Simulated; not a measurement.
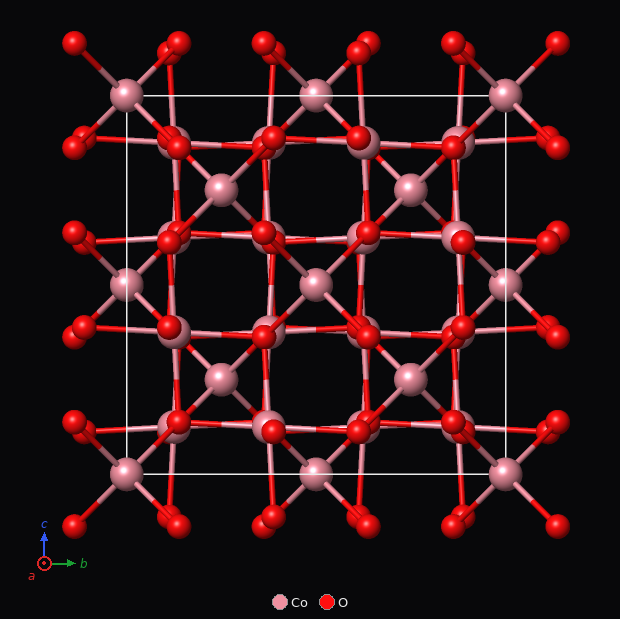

This ball-and-stick model is shown along the a axis. The conventional unit cell is outlined; an atom on or near a face, edge or corner is repeated at each equivalent position. Some atoms of the next cells are drawn as well.

Edges and angles: a = 8.10 Å, b = 8.10 Å, c = 8.10 Å, α = 90.00°, β = 90.00°, γ = 90.00°.

The composition is Co₃O₄.

Question: What lattice type does the structure have?

Answer: Face-centred cubic.

Question: Which atoms are bonded to O?

Answer: Four Co in a distorted tetrahedral arrangement at about 1.9 Å.

Question: How do the bonded atoms link up through the crystal?

Answer: The bonds build a three-dimensional framework.

The starting point was a structure listed in the Materials Project. The geometry is the end of a relaxation with the program, DFT PBE, scalar-relativistic, plane waves, PAW.

The PBE cell relaxation behind this (14 atoms in its input) took 37 s of wall time on 4 threads of Arm Neoverse V2, with a peak memory of 0.98 GiB. The host was shared, and the program was a development build.
